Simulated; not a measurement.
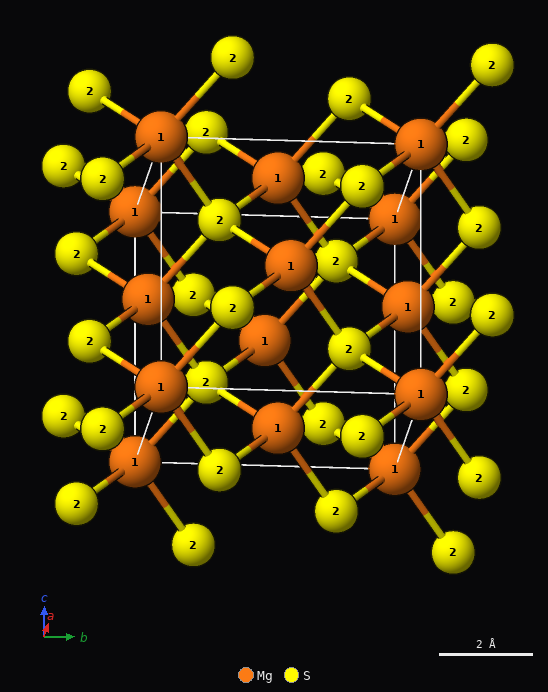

Reference structure: a symmetric starting cell of MgS. The picture is a ball-and-stick view of the conventional cell (4 times the calculation's cell), seen from a free direction. Lengths and directions refer to the drawn axes.

Level of theory: DFT PBE, scalar-relativistic, plane waves, PAW. (plane-wave cutoff 420 eV; k-point mesh 8 × 8 × 8; occupations gaussian; smearing width 0.02 eV; no spin polarisation)

Change: The cell is strained by −10.7 % along [1 1 1] and +1.3 % across it (volume −8.5 %) and atoms are displaced by 0.05 Å relative to the cell: Mg1 0.05 Å along [−1 −1 −1], S2 0.05 Å along [1 1 1]. No relaxation follows. The starting cell wasn't computed here and needn't be at equilibrium, so the pressure needn't be due to the change alone.

Question: What does the calculation give for the changed structure?

Answer: Some distances before and after: Mg–S 2.454 → 2.297 to 2.424 Å. The space group (tolerance 0.01 Å) goes from F-43m (No. 216) to R3m (No. 160). The pressure is 7.1 GPa (not all of it need come from the change, since the unchanged cell can be under pressure at this level too). The principal stresses (compression positive) are 14.5 GPa along [1 1 1] and 3.3 GPa across it. The largest forces, 0.64 eV/Å, act on Mg1 and S2; on S2 it points along [1 1 1]. The forces point along the displacements, not back (cosine 1.00).

Drawn alike, the variant:

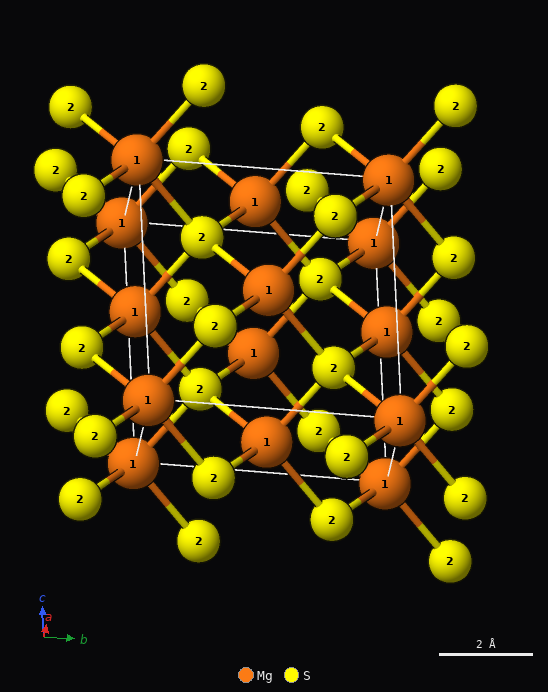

The PBE single point behind this (2 atoms in its input) took 3.4 s of wall time on one thread (processor not recorded). The command was `dft run input.yaml --threads 1 --pin off --max-ram 1331MiB --backend cpu --events-out ev --progress --plain --runs-dir out`. The program was a development build.
